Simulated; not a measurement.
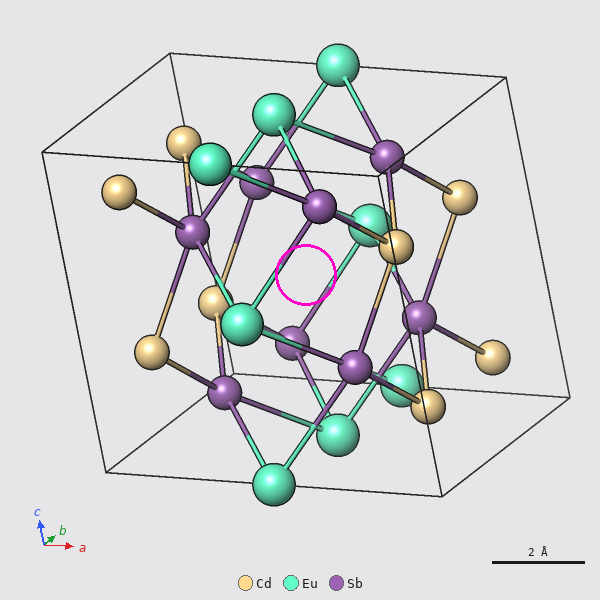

View slightly off an axis, drawn as a ball-and-stick model. The parallelepiped is the supercell. The host is EuCd2Sb2, in a cell of 20 sites, and the cell is neutral. A ring marks the defect's site.

> Which defect is modelled here, and what are its neighbours?

An europium vacancy. Around the empty site lie six Sb and six Cd at about 3.3 to 3.9 Å.

The atoms were relaxed in the host's cell with DFT PBE, scalar-relativistic, plane waves, PAW.

Cost: the PBE relaxation behind this (19 atoms in its input) took 2.5 min (wall time) on 8 threads of Arm Neoverse V1, with a peak memory of 4.3 GiB. The machine was shared, so the time is rough. The program was a development build.
